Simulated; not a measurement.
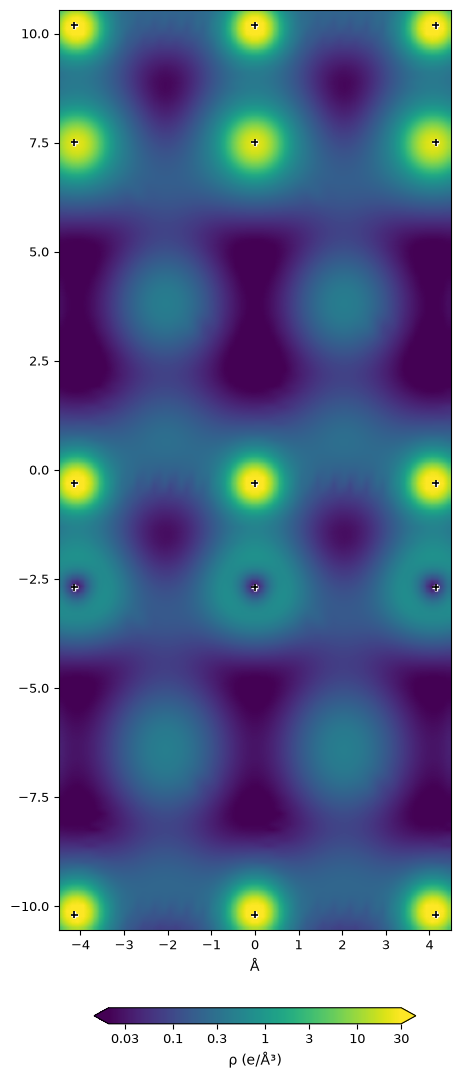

The valence charge density (pseudo) on a plane through atoms (crosses mark nuclei in the plane).

Method: DFT PBE, scalar-relativistic, plane waves, PAW.

Candidates:
A. Cu, a = 3.62 Å, b = 3.62 Å, c = 3.62 Å, α = 90.00°, β = 90.00°, γ = 90.00°. Space group Fm-3m; computed without spin polarisation.
B. MnIr, a = 2.78 Å, b = 2.78 Å, c = 3.53 Å, α = 90.00°, β = 90.00°, γ = 90.00°. Space group P4/mmm; spin-polarised.
C. Ga₂SbP, a = 4.15 Å, b = 4.15 Å, c = 20.39 Å, α = 90.00°, β = 90.00°, γ = 120.00°. Space group R3m.

Which candidate gave the map?

Answer. Candidate C: Ga₂SbP on the (100) plane of the conventional cell, which holds Ga, Sb and P. Ga–P (2.38 Å): ρ is about 0.53 e/Å³ halfway. Ga–Sb (2.68 Å): ρ is about 0.4 e/Å³ halfway.

Time and hardware: 3 timed runs behind this (inputs of 2 to 4 atoms) took 7.5 s to 7.9 min of wall time each, on 1 to 2 threads of AMD EPYC (Zen 3) or Arm Neoverse V2. The hosts were shared with other jobs. The program was a development build.
